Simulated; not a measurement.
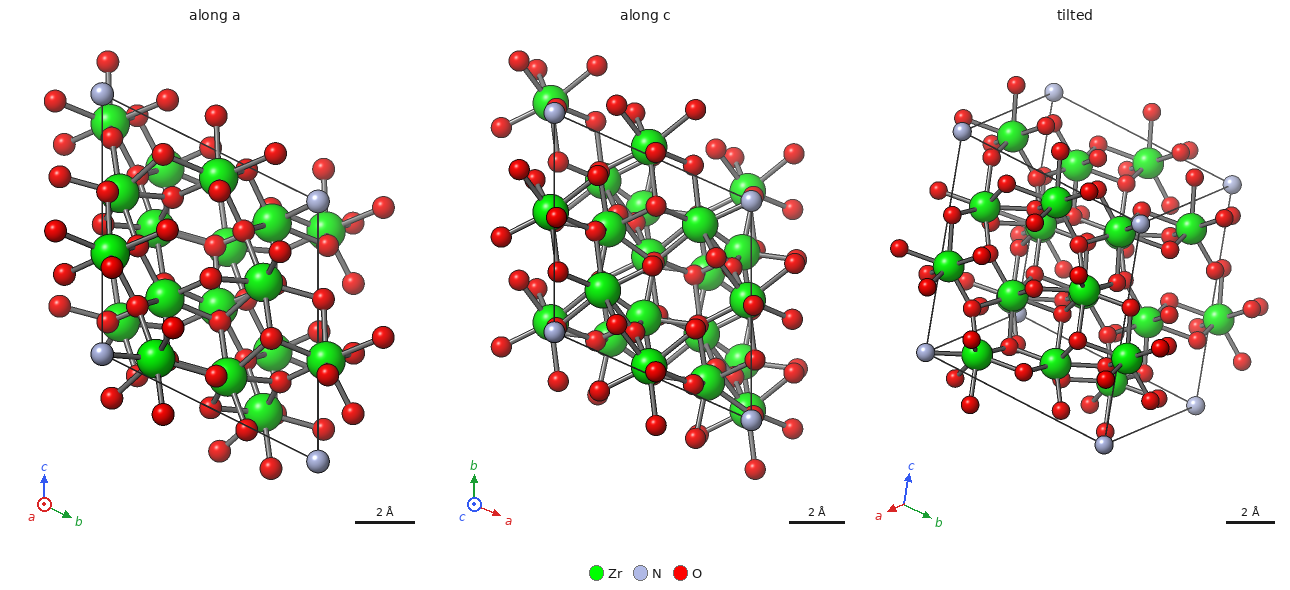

The crystal in a ball-and-stick representation, seen along the a axis, along the c axis and slightly off an axis. Atoms at the boundary of the simulation cell (the box) are drawn once for each face, edge or corner they touch. Some neighbours outside the box are added.

Chemical formula Zr16NO31. The structure is triclinic, space group P1. It has 48 atoms to the cell (16 Zr, 1 N, 31 O). About every N there are three Zr at about 2.1 to 2.2 Å. Not all metal-metal contacts are counted. The bonds build a three-dimensional framework.

Source of the structure: a structure listed in the Materials Project, repeated into a supercell with a point defect put in. The atoms were relaxed in a fixed cell with the program, DFT PBEsol, scalar-relativistic, plane waves, PAW.

Timing: a run of the PBEsol relaxation behind this (48 atoms in its input) took 6.8 min (wall time) on 4 threads of Arm Neoverse V2, with a peak memory of 2.9 GiB. The host was shared with other jobs. The program was a development build.
